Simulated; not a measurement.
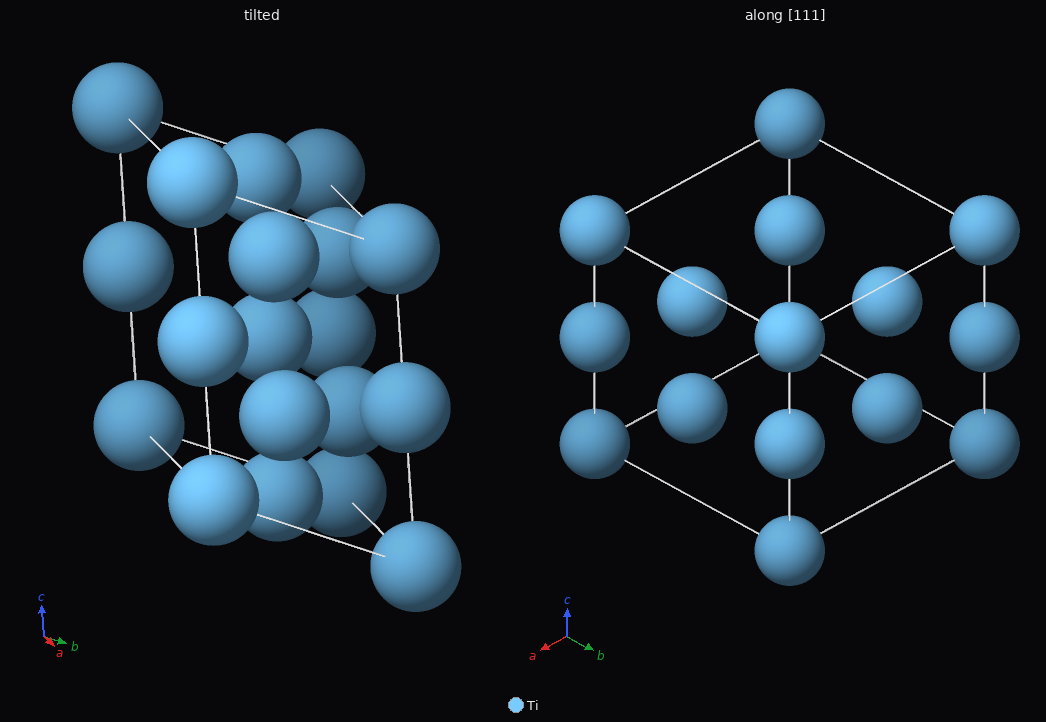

Drawn in the spheres-only manner and seen slightly off an axis and along [111]. The wireframe shows the unit cell. Cell: a = 5.430 Å, b = 5.430 Å, c = 5.804 Å, α = 105.51°, β = 105.51°, γ = 115.37°.

What is this?

The element is titanium. Within 0.01 Å the space group is P6_3/mmc (No. 194), primitive hexagonal: hexagonal close-packed (Mg type). The cell holds eight atoms. The Ti atoms are each bonded to twelve Ti in an anticuboctahedral arrangement at about 2.8 to 2.9 Å.

The model was built from a structure as deposited in the Crystallography Open Database. What is shown is the relaxed result from DFT PBEsol, scalar-relativistic, plane waves, PAW.

The PBEsol cell relaxation behind this (8 atoms in its input) took 16 min on 2 threads of Intel Xeon Platinum 8488C (Sapphire Rapids), with a peak memory of 1.6 GiB. The host was shared, and the program was a development build.
